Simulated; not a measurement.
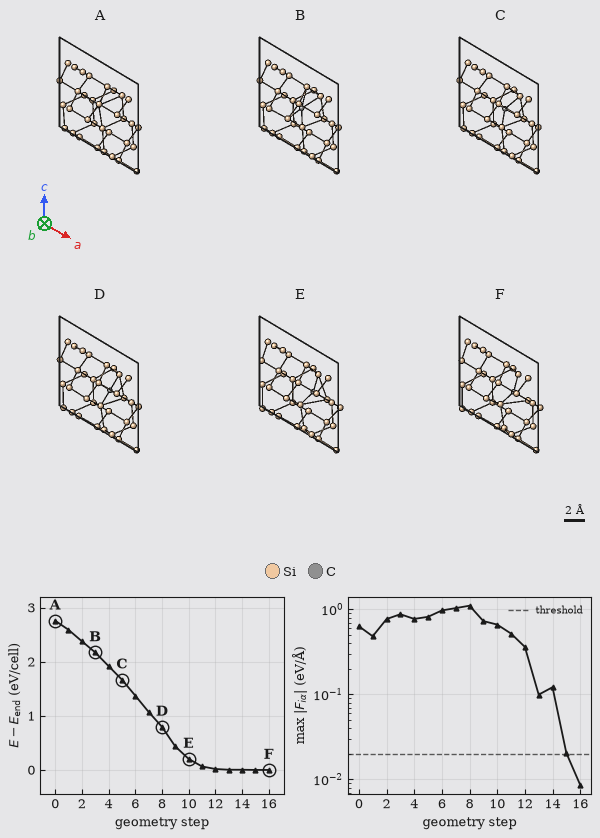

Frames of a relaxation of a defect cell of composition Si₃₂C, marked on the history of the run. The picture is a ball-and-stick view of the cell of the calculation (origin shifted), seen along the b axis.

Case: C interstitial, charge +0, atoms relaxed.

Level of theory: DFT PBE, scalar-relativistic, plane waves, PAW. Set-up: plane-wave cutoff 420 eV; k-point mesh 2 × 2 × 2; occupations gaussian; smearing width 0.02 eV; mesh shifted by (0.5, 0.5, 0.5); no spin polarisation; atoms relaxed in a fixed cell; force threshold 0.02 eV/Å; at most 60 steps.

**What happens along the run?**

Over 16 geometry steps the energy falls by 2.759 eV per cell of the calculation. Largest force component: 0.63 eV/Å at the start, 0.0086 eV/Å at the end. The largest move is that of the C atom, 1.68 Å along +a. Largest moves by element: C 1.68 Å, Si 0.53 Å. The cell stays as it was. Among the contacts that change: C–Si 2.614 → 4.134 Å, C–Si 2.873 → 1.748 Å, C–Si 2.452 → 3.468 Å, C–Si 2.519 → 3.347 Å. New near contacts form: C–Si (2.87 → 1.75 Å). Among the angles between lasting bonds that change: Si–Si–C 174.0° → 123.4°, Si–Si–C 64.3° → 105.9°, Si–Si–C 72.8° → 101.3°. From step 0 to 3: the C atom moves most (0.47 Å), energy −0.586 eV per cell of the calculation. From step 3 to 5: the C atom moves most (0.39 Å), energy −0.503 eV per cell of the calculation. From step 5 to 8: the C atom moves most (0.58 Å), energy −0.872 eV per cell of the calculation. From step 8 to 10: the C atom moves most (0.39 Å), energy −0.593 eV per cell of the calculation. From step 10 to 16: the C atom moves most (0.45 Å), energy −0.205 eV per cell of the calculation.

| step | E − E(0), meV/atom | largest force component, eV/Å |
| --- | --- | --- |
| 0 | 0.00 | 0.6342 |
| 1 | -5.12 | 0.4832 |
| 2 | -11.50 | 0.7694 |
| 3 | -17.76 | 0.8779 |
| 4 | -25.42 | 0.7729 |
| 5 | -32.99 | 0.8178 |
| 6 | -41.93 | 0.9724 |
| 7 | -51.06 | 1.0358 |
| 8 | -59.43 | 1.1054 |
| 9 | -70.41 | 0.7287 |
| 10 | -77.38 | 0.6631 |
| 11 | -81.63 | 0.5198 |
| 12 | -83.07 | 0.3625 |
| 13 | -83.48 | 0.0994 |
| 14 | -83.49 | 0.1216 |
| 15 | -83.60 | 0.0205 |
| 16 | -83.60 | 0.0086 |

Time and hardware: a run of the PBE relaxation behind this (33 atoms in its input) needed 2 min of wall time on 4 threads of Intel Xeon Platinum 8488C (Sapphire Rapids), with a peak memory of 1.6 GiB. The command was `dft run input.yaml --threads 4 --pin off --max-ram 8192MiB --backend cpu --events-out ev --progress --plain --runs-dir out`. The host was shared with other jobs. The program was a development build.
